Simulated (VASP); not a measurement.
```
Y
1.0
     3.65648    0.00000    0.00000
     0.00000    5.67401    0.00000
     0.00000    0.00000   18.22214
Y
4
Cartesian
  0.0000 4.2555 7.0000
  1.8282 1.4185 8.0555
  1.8282 4.2555 9.8875
  0.0000 1.4185 10.9982
```

Theory: Kohn-Sham DFT of a periodic cell, PBE, VASP PAW PBE potentials, recommended (VASP 6.6.1).

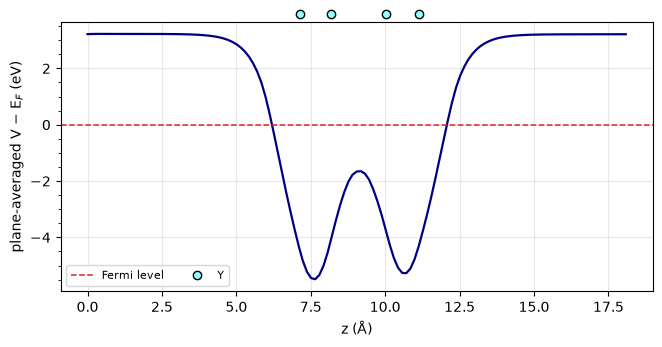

Y (slab). Plane average of the electrostatic potential energy of an electron across the slab. Circles mark the heights of the atoms.

How far above the Fermi level of the calculation is the vacuum level?

Answer. 3.2 eV.

What are the slab's thickness and the vacuum gap?

Answer. The outermost nuclei are 4.0 Å apart, in 4 atomic planes; the rest of the cell's height, 14.2 Å, is vacuum.

Timing: the PBE single point behind this (4 atoms in its input) took 5 min on one MPI rank of Intel Xeon 6975P-C (Granite Rapids). The command was `mpirun -np 1 vasp_std > vasp.out`. The host was shared with other jobs.
